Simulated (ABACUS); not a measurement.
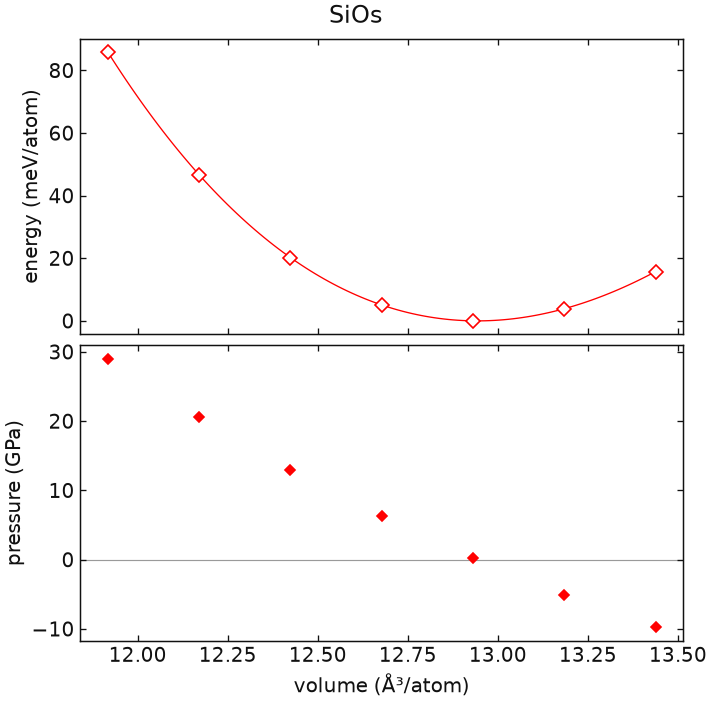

The plot gives the computed energy and pressure against volume for SiOs, space group Pm-3m (No. 221).

Cell as given: a = 2.938 Å, b = 2.938 Å, c = 2.938 Å, α = 90.00°, β = 90.00°, γ = 90.00°; 2 atoms.

Computed with ABACUS 3.10.1: DFT in plane waves or numerical atomic orbitals with pseudopotentials, no spin polarisation; energies at scaled volumes of the given cell, shape and fractions fixed, counted from the fit's minimum, third-order Birch-Murnaghan fit. Level: PBE.

- k mesh: 9×9×9
- occupations: Fermi–Dirac
- smearing width: 0.05 eV
- potentials: PseudoDojo NC SR 0.4.1 PBE standard
- wave cutoff: 1007 eV
- density cutoff: 4027 eV
- program settings: basis pw

Give the values behind the plot as a table.

```csv
volume (Å³/atom),energy (meV/atom),pressure (GPa)
11.92,85.90,29.04
12.17,46.73,20.59
12.42,20.23,13.01
12.68,5.06,6.25
12.93,0.01,0.24
13.18,3.92,-5.08
13.44,15.75,-9.79
```

Cost: 8 timed runs behind this (PBE equation of state; inputs of 2 atoms) took 2.1 to 17 s of wall time each (median 2.3 s), on 4 MPI ranks of Intel Xeon Platinum 8488C (Sapphire Rapids). Launch command: `OMP_NUM_THREADS=1 mpirun -np 4 abacus > log`. The hosts were shared with other jobs.
